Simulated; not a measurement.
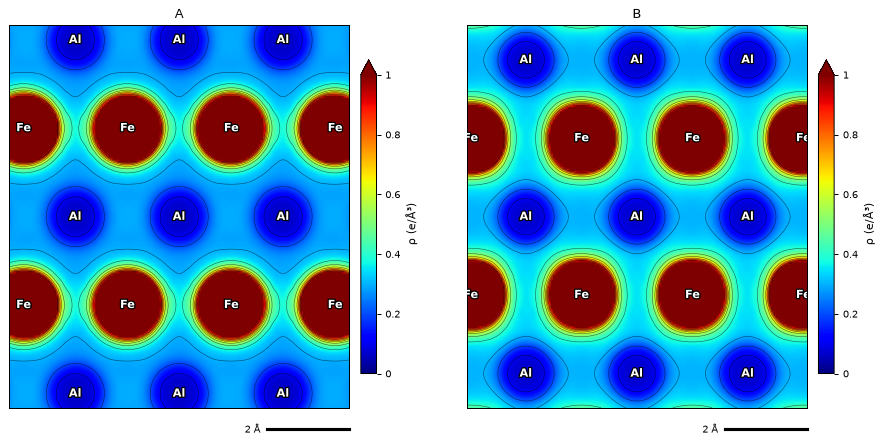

AlFe. The valence charge density (pseudo) of two cells that differ in size and shape, on the (110) plane of each (indices in the axes of the calculation cell), at one length scale and on one colour scale: A has 11.5 Å³ an atom and B 9.7.

Computed with an electronic-structure code, DFT PBEsol, scalar-relativistic, plane waves, PAW.

Core electrons are frozen (PAW), and the valence fields are smoothed inside the atomic spheres.

What changes from the larger cell to the smaller?

Answer. From the larger cell to the smaller, the shortest Al–Fe contact goes from 2.48 to 2.32 Å, and the density at its midpoint from 0.32 to 0.41 e/Å³; the pressure goes from 6 to 47 GPa; the largest moment (Fe) goes from 1.1 to 0.5 μB.

Of two timed runs behind this (PBEsol single point; inputs of 2 atoms), the shorter needed 12 s of wall time and the longer 35 s, on one thread of Arm Neoverse V2. The hosts were shared with other jobs. The program was a development build.
